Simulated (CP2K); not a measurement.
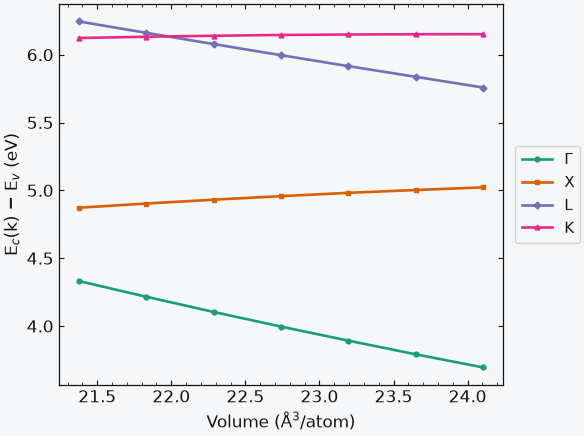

Lowest conduction level at each named k point, counted from the valence-band top at Γ.

System: zincblende MgS, space group F-43m, 2 atoms in the primitive cell. The cell is scaled uniformly. Computed with CP2K: r2SCAN, POTENTIAL_UZH S GTH-SCAN-q6, Mg GTH-SCAN-q10; TZVP-MOLOPT-SCAN-GTH basis, no spin polarisation, no spin-orbit coupling, 8×8×8 k mesh, Fermi-Dirac smearing of 0.01 eV.

### How does each level move from 21.38 Å³/atom to 24.10 Å³/atom?

Γ falls by 0.63 eV, X rises by 0.15 eV, L falls by 0.48 eV and K rises by 0.03 eV.

### What are the deformation potentials dE/d ln V?

Straight lines against ln V have slopes of −5.3 eV at Γ, +1.3 eV at X, −4.1 eV at L and +0.2 eV at K.

### Which of these conduction levels is lowest, and does that change?

The lowest is the one at Γ, over the whole range, so among these points the gap stays direct.

The values:
| volume | Γ (eV) | X (eV) | L (eV) | K (eV) |
| --- | --- | --- | --- | --- |
| 21.38 Å³/atom | 4.33 | 4.87 | 6.24 | 6.12 |
| 21.83 Å³/atom | 4.22 | 4.90 | 6.16 | 6.13 |
| 22.29 Å³/atom | 4.10 | 4.93 | 6.08 | 6.14 |
| 22.74 Å³/atom | 4.00 | 4.96 | 6.00 | 6.15 |
| 23.20 Å³/atom | 3.89 | 4.98 | 5.92 | 6.15 |
| 23.65 Å³/atom | 3.79 | 5.00 | 5.84 | 6.15 |
| 24.10 Å³/atom | 3.70 | 5.02 | 5.76 | 6.15 |

The basis of atomic orbitals isn't converged, which shifts gaps and empty levels. LDA, GGA and most meta-GGA functionals understate gaps. The usual form of MgS is rocksalt.

Cost: 7 timed runs behind this (r2SCAN single point; inputs of 2 atoms) took 65 to 99 s of wall time each (median 78 s), on one thread of AMD EPYC 7R43 (Zen 3). Launch command: `OMP_NUM_THREADS=1 cp2k.psmp -i mgs_eos.inp -o mgs_eos.out`. The hosts were shared with other jobs.
